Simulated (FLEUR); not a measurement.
**Cu₃N: 5 runs along one coordinate**

System: Cu₃N (4 atoms in the cell).
Method: Kohn-Sham DFT of a periodic cell, PBEsol, all-electron, no spin polarisation (FLEUR MaX-R8.1 (later development tree)).

The 5 runs differ only in the geometry, by an even scaling of the cell at fixed fractional positions. The structure derives from an entry of the Crystallography Open Database.

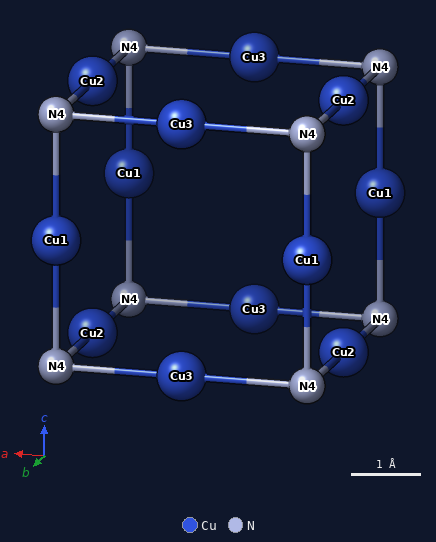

Figure 1. The structure of run 3 (ball-and-stick view of the cell of the calculation, seen at an oblique angle; atoms are numbered from 1 in the order of the input).

### Input of run 3
```
<?xml version="1.0" encoding="UTF-8" standalone="no"?>
<fleurInput fleurInputVersion="0.39">
   <comment>
      Cu3N                                                                                                
   </comment>
   <calculationSetup>
      <cutoffs Kmax="5.36" Gmax="16.6" GmaxXC="16.6" numbands="0"/>
      <scfLoop itmax="60" minDistance="0.00001" maxIterBroyd="15" imix="Anderson" alpha="0.05" precondParam="0.0" spinf="2.0" sdNocoIR="T"/>
      <coreElectrons ctail="T" frcor="F" kcrel="0" coretail_lmax="0"/>
      <xcFunctional name="PBEs" relativisticCorrections="F"/>
      <magnetism jspins="1"/>
      <soc l_soc="F" theta="0.0" phi="0.0" spav="F"/>
      <expertModes spex="0" secvar="F"/>
      <geometryOptimization l_f="F" forcealpha="1.0" forcemix="BFGS" epsdisp="0.00001" epsforce="0.00001"/>
      <ldaU l_linMix="F" mixParam="0.05" spinf="1.0"/>
   </calculationSetup>
   <cell>
      <bzIntegration valenceElectrons="62.0" mode="hist" fermiSmearingEnergy="0.00183747">
         <kPointListSelection listName="default-1"/>
         <!-- k-points included here -->
         <xi:include xmlns:xi="http://www.w3.org/2001/XInclude" href="kpts.xml"> </xi:include>
      </bzIntegration>
      <!-- symmetry operations included here -->
      <xi:include xmlns:xi="http://www.w3.org/2001/XInclude" href="sym.xml"> </xi:include>
      <bulkLattice scale="1.0000000000">
         <bravaisMatrix>
            <row-1>    7.1941873563521996     0.0000000000000000     0.0000000000000000</row-1>
            <row-2>    0.0000000000000000     7.1941873563521996     0.0000000000000000</row-2>
            <row-3>    0.0000000000000000     0.0000000000000000     7.1941873563521996</row-3>
         </bravaisMatrix>
      </bulkLattice>
   </cell>
   <atomSpecies>
      <species name="Copper (Cu)" element="Cu" atomicNumber="29">
         <mtSphere radius="1.83" gridPoints="625" logIncrement="0.019"/>
         <atomicCutoffs lmax="8" lnonsphr="6"/>
         <electronConfig flipSpins="F">
            <coreConfig>(1s1/2) (2s1/2) (2p1/2) (2p3/2)</coreConfig>
            <valenceConfig>(3s1/2) (3p1/2) (3p3/2) (4s1/2) (3d3/2) (3d5/2)</valenceConfig>
            <stateOccupation state="(4s1/2)" spinUp="0.500000" spinDown="0.500000"/>
         </electronConfig>
         <energyParameters s="4" p="4" d="3" f="4"/>
         <lo type="SCLO" l="0" n="3" eDeriv="0"/>
         <lo type="SCLO" l="1" n="3" eDeriv="0"/>
         <lo type="SCLO" l="1" n="3" eDeriv="1"/>
         <lo type="SCLO" l="2" n="3" eDeriv="2"/>
         <lo type="SCLO" l="3" n="4" eDeriv="2"/>
      </species>
      <species name="Nitrogen (N)" element="N" atomicNumber="7">
         <mtSphere radius="1.4" gridPoints="477" logIncrement="0.022"/>
         <atomicCutoffs lmax="8" lnonsphr="6"/>
         <electronConfig flipSpins="F">
            <coreConfig>(1s1/2)</coreConfig>
            <valenceConfig>(2s1/2) (2p1/2) (2p3/2)</valenceConfig>
            <stateOccupation state="(2p1/2)" spinUp="0.500000" spinDown="0.500000"/>
            <stateOccupation state="(2p3/2)" spinUp="1.000000" spinDown="1.000000"/>
         </electronConfig>
         <energyParameters s="2" p="2" d="3" f="4"/>
         <lo type="SCLO" l="0" n="2" eDeriv="2"/>
         <lo type="SCLO" l="1" n="2" eDeriv="2"/>
         <lo type="SCLO" l="2" n="3" eDeriv="2"/>
      </species>
   </atomSpecies>
   <atomGroups>
      <atomGroup species="Copper (Cu)">
         <relPos label="                   1">.0000000000 .0000000000 1.000/2.000</relPos>
         <relPos label="                   2">.0000000000 1.000/2.000 .0000000000</relPos>
         <relPos label="                   3">1.000/2.000 .0000000000 .0000000000</relPos>
         <force calculate="T" relaxXYZ="TTT"/>
      </atomGroup>
      <atomGroup species="Nitrogen (N)">
         <relPos label="                   4">.0000000000 .0000000000 .0000000000</relPos>
         <force calculate="T" relaxXYZ="TTT"/>
      </atomGroup>
   </atomGroups>
   <output dos="F" band="F" slice="F">
      <checks vchk="F" cdinf="F"/>
      <bandDOS minEnergy="-.5*Htr" maxEnergy="0.5*Htr" sigma="0.015" storeEVData="T"/>
      <vacuumDOS vacdos="F" integ="F" star="F" nstars="0" locx1="0.0" locy1="0.0" locx2="0.0" locy2="0.0" nstm="0" tworkf="0.0"/>
      <unfoldingBand unfoldBand="F" supercellX="1" supercellY="1" supercellZ="1"/>
      <plotting iplot="0" polar="F">
         <plot TwoD="T" vec1="  1.0  0.0  0.0" vec2="  0.0  1.0  0.0" vec3="  0.0  0.0  1.0" zero="  0.0  0.0  0.0" file="plot"/>
      </plotting>
      <chargeDensitySlicing numkpt="0" minEigenval="0.0" maxEigenval="0.0" nnne="0" pallst="F"/>
      <specialOutput eonly="F"/>
      <moessbauerParams electricFieldGradient="T" isomerShift="T" coreHyperfine="T" valenceHyperfine="T"/>
      <magneticCircularDichroism mcd="F" energyLo="-10.0" energyUp="0.0"/>
   </output>
  <!-- We include the file relax.xml here to enable relaxations (see documentation) -->
  <xi:include xmlns:xi="http://www.w3.org/2001/XInclude" href="relax.xml"> <xi:fallback/> </xi:include>
</fleurInput>
```

Command:
```bash
inpgen -f crystal.txt -profile fastHighL; fleur_MPI
```

Run 2 has the same physical settings and fractional positions; its lattice vectors (Å) are:
```
   3.755548    0.000000    0.000000
   0.000000    3.755548    0.000000
   0.000000    0.000000    3.755548
```

### Results, with one run withheld

| run | volume per atom (Å³) | free energy per atom, from the lowest run given (meV) | gap on the mesh (eV) |
| --- | --- | --- | --- |
| 1 | 12.966 | 0.00 | 0.84 |
| 2 | 13.242 | ? | ? |
| 3 | 13.794 | 1.67 | 0.94 |
| 4 | 14.346 | 23.35 | 1.00 |
| 5 | 14.622 | 39.25 | 1.03 |

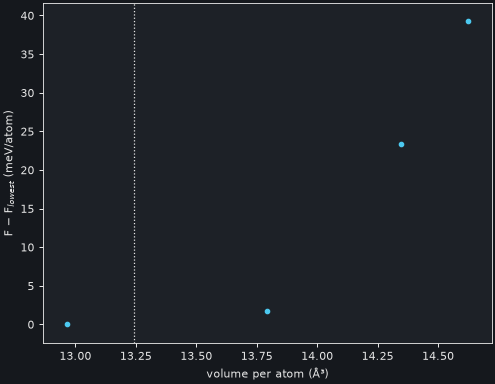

Figure 2. Free energy per atom of the runs given; the dotted line marks run 2.

What should run 2 give?

A quadratic polynomial in V^(−2/3) (the Birch–Murnaghan form), fitted to the 4 runs given, misses them by at most 0.02 meV per atom. With x = V^(−2/3) − 0.17292 Å⁻², it reads F = 4.9146 − 3820.3 x + 3.902e+05 x² (meV per atom). At run 2 it gives −4.16 meV per atom, and the run itself gives −4.27. The fit has its minimum at 13.337 Å³ per atom, where V d²F/dV² gives 132 GPa: the bulk modulus at this level, since symmetry fixes the shape and the positions. The gap on the mesh goes, without turning, from 0.84 eV in run 1 to 1.03 eV in run 5; run 2 has 0.88 eV. These are gaps of this functional on this mesh, which can miss the band edges; they aren't the measured gap.

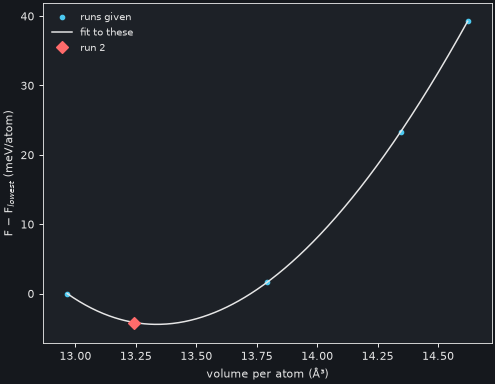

Figure 3. The fit and the withheld run.

### Output (run 2)
```
Welcome to FLEUR        (www.flapw.de)
      MaX-Release 8.1          (www.max-centre.eu)

 ========== k-point set info ==========
 Selected k-point list: default-1
 k-point list type: mesh
 7 x 7 x 7
 Number of k points: 20

 ------------Calculation Setup---------------------------
 Number of MPI-tasks      :            1
 Number of PE/node        :            1
 Number of OMP-threads    :            1
 Most efficient MPI parallelization for:
           1           2           4           5          10          20
 Additional eigenvalue parallelization possible
 Number of basis functions:         1081
 Approximate size of matrices (H+S) per k-point:         0.017 GB
 --------------------------------------------------------

 Iteration:     1   Distance:      38.84643075 me/bohr^3

 Iteration:     2   Distance:      28.40216420 me/bohr^3

 Iteration:     3   Distance:      11.46331803 me/bohr^3

 Iteration:     4   Distance:       9.27623542 me/bohr^3

 Iteration:     5   Distance:       6.56970277 me/bohr^3

 Iteration:     6   Distance:       1.10824737 me/bohr^3

 Iteration:     7   Distance:       1.31053935 me/bohr^3

 Iteration:     8   Distance:       0.11337518 me/bohr^3

 Iteration:     9   Distance:       0.08171491 me/bohr^3

 Iteration:    10   Distance:       0.02160542 me/bohr^3

 Iteration:    11   Distance:       0.02138956 me/bohr^3

 Iteration:    12   Distance:       0.00167299 me/bohr^3

 Iteration:    13   Distance:       0.00285187 me/bohr^3

 Iteration:    14   Distance:       0.00007975 me/bohr^3

 Iteration:    15   Distance:       0.00031703 me/bohr^3

 Iteration:    16   Distance:       0.00023265 me/bohr^3

 Iteration:    17   Distance:       0.00007886 me/bohr^3

 Iteration:    18   Distance:       0.00000999 me/bohr^3

 ********************************************************************
 Run finished successfully
 Stop message:
   all done
 ********************************************************************
```

Run times: 5 timed runs behind this (PBEsol equation of state; inputs of 4 atoms) took 2.7 to 3.3 min of wall time each (median 3 min), on one thread of Arm Neoverse V1. The hosts were shared, so the times are rough.
